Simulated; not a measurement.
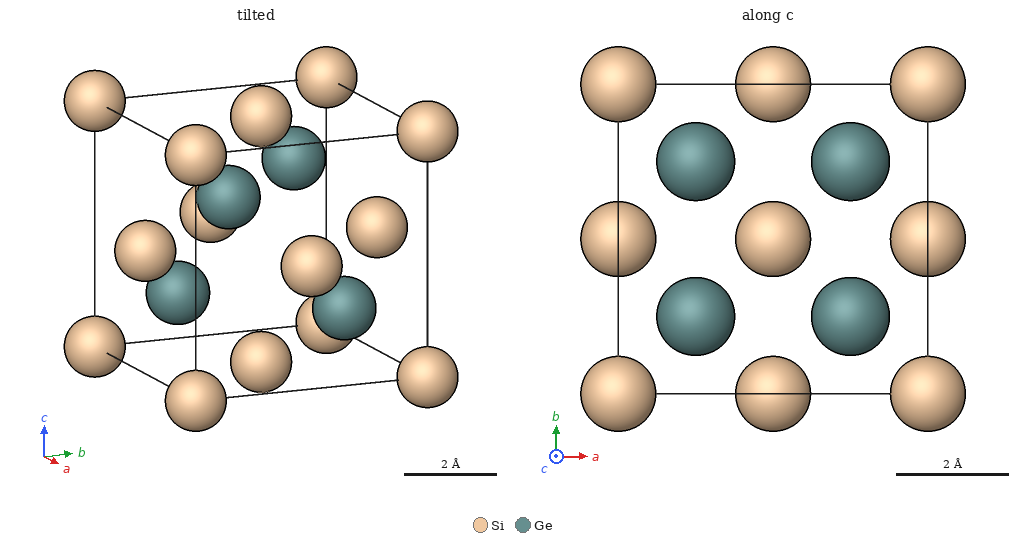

A spheres-only rendering, viewed slightly off an axis and along the c axis. Atoms at the boundary of the conventional unit cell (the box) are drawn once for each face, edge or corner they touch.

SiGe, space group F-43m (No. 216), a = 5.54 Å, b = 5.54 Å, c = 5.54 Å, α = 90.00°, β = 90.00°, γ = 90.00°.

Calculation details: unnamed code, DFT, PBEsol, plane waves, PAW; an energy cutoff of 420 eV, k-points about 0.33 Å⁻¹ apart, no spin polarisation.

Question: Metal or not?

Answer: A semiconductor at this level, with a gap of 0.50 eV, indirect; the smallest direct gap is 1.63 eV.

The cell started as a structure listed in the Materials Project. Earlier steps of the study may have refined or changed the cell and positions. It was run through an electronic-structure code as a DFT input.

Timing: the PBEsol phonon run behind this took 27 s of wall time on 2 threads of Arm Neoverse N1, with a peak memory of 0.45 GiB. The host was shared with other jobs. The program was a development build.
